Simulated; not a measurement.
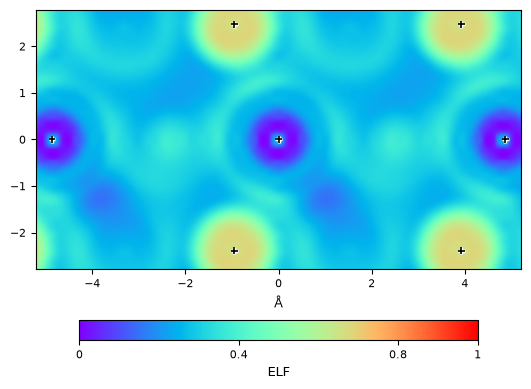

The electron localisation function on a plane through atoms (crosses mark nuclei in the plane).

The calculation used DFT LDA, scalar-relativistic, plane waves, PAW.

Candidates:
A. Ag, a = 4.00 Å, b = 4.00 Å, c = 4.00 Å, α = 90.00°, β = 90.00°, γ = 90.00°. Space group Fm-3m; computed without spin polarisation.
B. GaPt, a = 4.86 Å, b = 4.86 Å, c = 4.86 Å, α = 90.00°, β = 90.00°, γ = 90.00°. Space group P2₁3; a cell that goes back to a database of computed crystals (as listed there, or changed since), not necessarily the ambient phase.

### Which system is this?

Candidate B: GaPt on the (010) plane of the conventional cell, which holds Ga and Pt. Ga–Pt (2.57 Å): the ELF is about 0.35 at the midpoint. Ga–Pt (2.65 Å): the ELF is about 0.40 at the midpoint.

Cost: of two timed runs behind this (LDA cell relaxation), the shorter needed 6.4 s of wall time and the longer 2.4 min, on 2 threads of Arm Neoverse V2. The hosts were shared, and the program was a development build.
